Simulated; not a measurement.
**Cd27Te26As (cell charge −1, with a compensating background) (cell with a defect): density, localisation and related maps**

Input file:

```
crystal:
  lattice:
    - [9.9288934647, 0.0, 9.9288934647]
    - [9.9288934647, 9.9288934647, 0.0]
    - [0.0, 9.9288934647, 9.9288934647]
  atoms:
    - { symbol: Cd, position: [0.0003411856, -3.40388e-05, -0.000194743] }
    - { symbol: Cd, position: [0.0013955242, 0.331882023, 0.0004992678] }
    - { symbol: Cd, position: [0.0014005413, 0.6662821837, 0.0005398304] }
    - { symbol: Cd, position: [0.331848615, 0.0009128387, 0.0012115604] }
    - { symbol: Cd, position: [0.3255602792, 0.3277717381, 0.0188240886] }
    - { symbol: Cd, position: [0.3319114931, 0.6662509659, 0.000897869] }
    - { symbol: Cd, position: [0.6667549726, 0.0008649016, 0.0005904382] }
    - { symbol: Cd, position: [0.6665727421, 0.331775803, 0.0007738531] }
    - { symbol: Cd, position: [0.6669425108, 0.6667543944, -0.0004062297] }
    - { symbol: Cd, position: [0.0017870133, 0.000695562, 0.3316091899] }
    - { symbol: Cd, position: [0.0159667365, 0.3275763615, 0.3272322452] }
    - { symbol: Cd, position: [0.0015244686, 0.6661853836, 0.3316164438] }
    - { symbol: Cd, position: [0.3318028754, 0.0227856876, 0.3224403457] }
    - { symbol: Cd, position: [0.3282014614, 0.3261858107, 0.325176966] }
    - { symbol: Cd, position: [0.3323457011, 0.6679304775, 0.3322085654] }
    - { symbol: Cd, position: [0.6669268189, 0.0007677705, 0.3316973097] }
    - { symbol: Cd, position: [0.6669934292, 0.3326891663, 0.3325813768] }
    - { symbol: Cd, position: [0.6670942111, 0.6672227679, 0.3327824221] }
    - { symbol: Cd, position: [0.0017965876, 0.0007511327, 0.6657111238] }
    - { symbol: Cd, position: [0.0015635133, 0.3318445754, 0.6658893859] }
    - { symbol: Cd, position: [0.0002248037, 0.6666843961, 0.6664616238] }
    - { symbol: Cd, position: [0.3318261296, 0.0010395312, 0.6657788457] }
    - { symbol: Cd, position: [0.3324465881, 0.3326086348, 0.667165908] }
    - { symbol: Cd, position: [0.3323804215, 0.6680521071, 0.667083127] }
    - { symbol: Cd, position: [0.6669559619, -0.0002945531, 0.6665841097] }
    - { symbol: Cd, position: [0.6668479877, 0.3326490191, 0.6678382217] }
    - { symbol: Cd, position: [0.6669414797, 0.6667849124, 0.6665706915] }
    - { symbol: As, position: [0.2529367573, 0.2493516556, 0.2486232481] }
    - { symbol: Te, position: [0.2513652949, 0.5801925189, 0.2508119688] }
    - { symbol: Te, position: [0.2515856846, 0.9179572391, 0.2509866352] }
    - { symbol: Te, position: [0.5807455296, 0.2507222587, 0.2507250259] }
    - { symbol: Te, position: [0.5832926851, 0.5832845062, 0.2500130691] }
    - { symbol: Te, position: [0.5816039856, 0.9173408315, 0.2504957808] }
    - { symbol: Te, position: [0.9176815515, 0.250955658, 0.2507163977] }
    - { symbol: Te, position: [0.9175819649, 0.5807429705, 0.250753039] }
    - { symbol: Te, position: [0.917336234, 0.9164403419, 0.250018478] }
    - { symbol: Te, position: [0.2513655451, 0.2510550166, 0.5797028473] }
    - { symbol: Te, position: [0.2504681928, 0.5833553778, 0.5829283002] }
    - { symbol: Te, position: [0.2515501138, 0.9180771548, 0.5792061596] }
    - { symbol: Te, position: [0.5833851583, 0.2501598352, 0.5831870027] }
    - { symbol: Te, position: [0.58334942, 0.5832342456, 0.5832913481] }
    - { symbol: Te, position: [0.5830776156, 0.9170413363, 0.5828528137] }
    - { symbol: Te, position: [0.9176665438, 0.2510225987, 0.5803488888] }
    - { symbol: Te, position: [0.9173118188, 0.5829636519, 0.5827573202] }
    - { symbol: Te, position: [0.9173701131, 0.9169702645, 0.5827657015] }
    - { symbol: Te, position: [0.2512565748, 0.2509873001, 0.9172748401] }
    - { symbol: Te, position: [0.2512501485, 0.5805961295, 0.9172039065] }
    - { symbol: Te, position: [0.2505339502, 0.9166975493, 0.91627463] }
    - { symbol: Te, position: [0.5803371045, 0.2508401938, 0.9179182421] }
    - { symbol: Te, position: [0.5831101117, 0.5830064352, 0.9168777537] }
    - { symbol: Te, position: [0.5830899727, 0.917039558, 0.9169038437] }
    - { symbol: Te, position: [0.9169578012, 0.2502718855, 0.916171749] }
    - { symbol: Te, position: [0.9172617536, 0.583015958, 0.9167877595] }
    - { symbol: Te, position: [0.9171516406, 0.916646194, 0.9160274933] }
  host:
    lattice:
      - [0.0, 3.3096311549, 3.3096311549]
      - [3.3096311549, 0.0, 3.3096311549]
      - [3.3096311549, 3.3096311549, 0.0]
    atoms:
      - { symbol: Cd, position: [0.0, 0.0, 0.0] }
      - { symbol: Te, position: [0.75, 0.75, 0.75] }
total_charge: -1
basis:
  ecutwfc: 420
  xc_grid: 2
kpoints:
  mp_grid: { grid: [2, 2, 2], shift: [0.0, 0.0, 0.0] }
hamiltonian:
  xc: pbe
scf:
  occupations: { method: gaussian, width: 0.01 }
output:
  forces: true
  stress: false
  eigenvalues: true
  charged_corrections:
    defect_position: [0.25, 0.25, 0.25]
    epsilon: [[12.6022, 0.0, 0.0], [0.0, 12.6022, 0.0], [0.0, 0.0, 12.6022]]
  write_density: true
  write_potential: true
  elf: true
  volumetric_format: npy
relax:
  adjacent_minimum: "off"
  f_tol: 0.025
  max_steps: 45
```

Launched as:

```sh
dft run input.yaml --threads 8 --pin off --max-ram 20480MiB --backend cpu --events-out ev --progress --plain --runs-dir out
```

The fields are those of the relaxed geometry.

These are results of DFT PBE, scalar-relativistic, plane waves, PAW, not measurements.

Core electrons are frozen (PAW), and the valence fields are smoothed inside the atomic spheres.

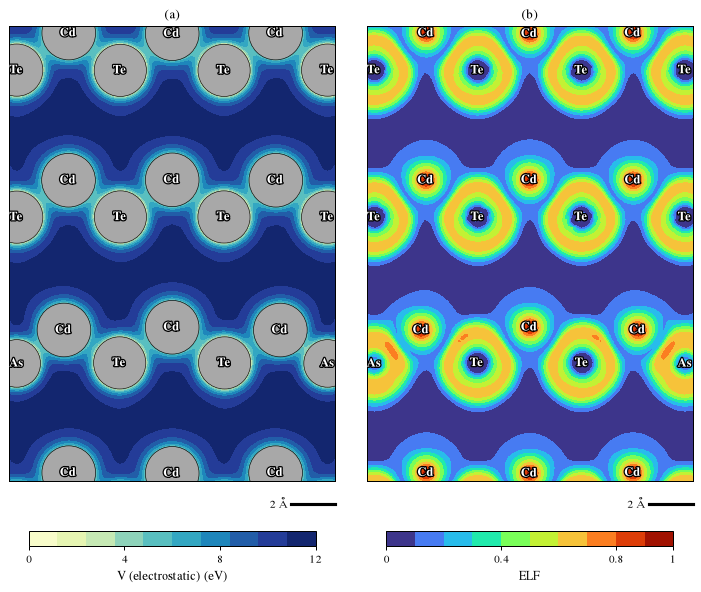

Figure 1. (a) electrostatic potential energy of an electron; (b) ELF on the (11̄0) plane of the calculation cell. Grey discs cover the atomic cores in the potential map.

What does the map show?

Answer. The section cuts through Cd, As and Te sites.
Cd–As (2.61 Å): the ELF is about 0.45 at the midpoint.
Cd–Te (2.87 Å): the ELF is about 0.50 at the midpoint and 0.15 at its lowest between the atoms.
Cd–Te (2.92 Å): the ELF peaks at about 0.70 in the valence shell of Te, 1.2 Å from its nucleus, and drops to about 0.15 between the two atoms.
The features right at Cd lie inside the PAW spheres, where the map follows smoothed inner orbitals and isn't to be read closely.
Outside the cores the potential energy rises away from the atoms and is highest about 2.4 Å from the nearest atoms; its zero is arbitrary.

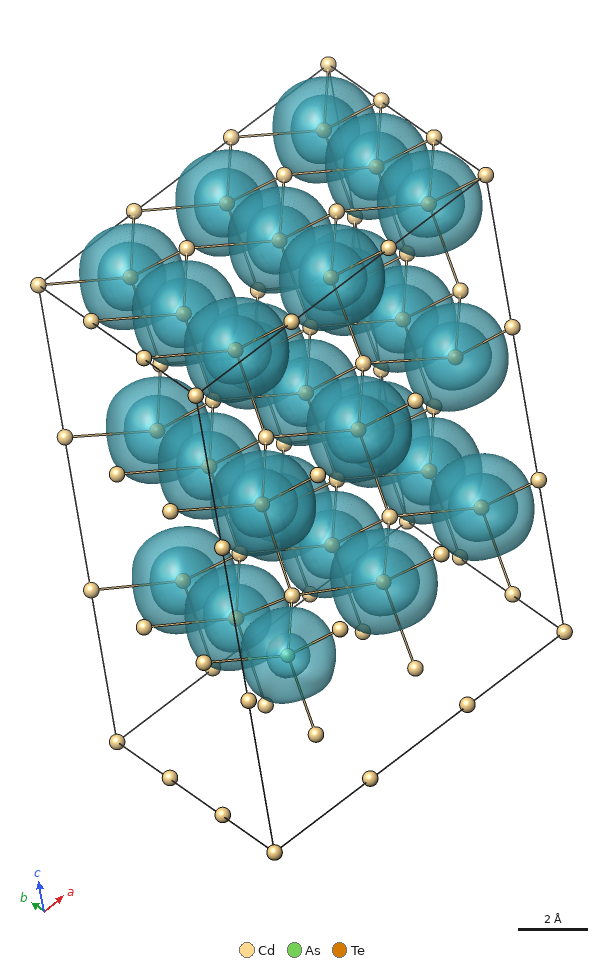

Figure 2. Isosurface of the ELF at 0.55 (cyan), seen slightly off an axis. Core shells and regions of very low density are left out. Sticks mark near contacts.

Identify the bonds, lone pairs and shells in this picture.

Answer. The ELF exceeds this value in one region wrapped around As (its valence shell) and 26 regions wrapped around Te (the valence shell of each), counted in one cell of 54 atoms. Any copies at cell faces, edges or corners count once. Along the contacts the grid gives the following. Cd–Te (2.86 Å): the ELF is about 0.50 at the midpoint and 0.15 at its lowest between the atoms.

Metal or insulator at this level of theory?

Answer. It is gapped, with a Kohn–Sham gap of 0.49 eV on the k-point mesh, an upper bound to the gap of this method.

The PBE relaxation behind this (54 atoms in its input) took 7.6 min (wall time) on 8 threads of Intel Xeon Platinum 8259CL (Skylake/Cascade Lake), with a peak memory of 15 GiB. The machine was shared, and the program was a development build.
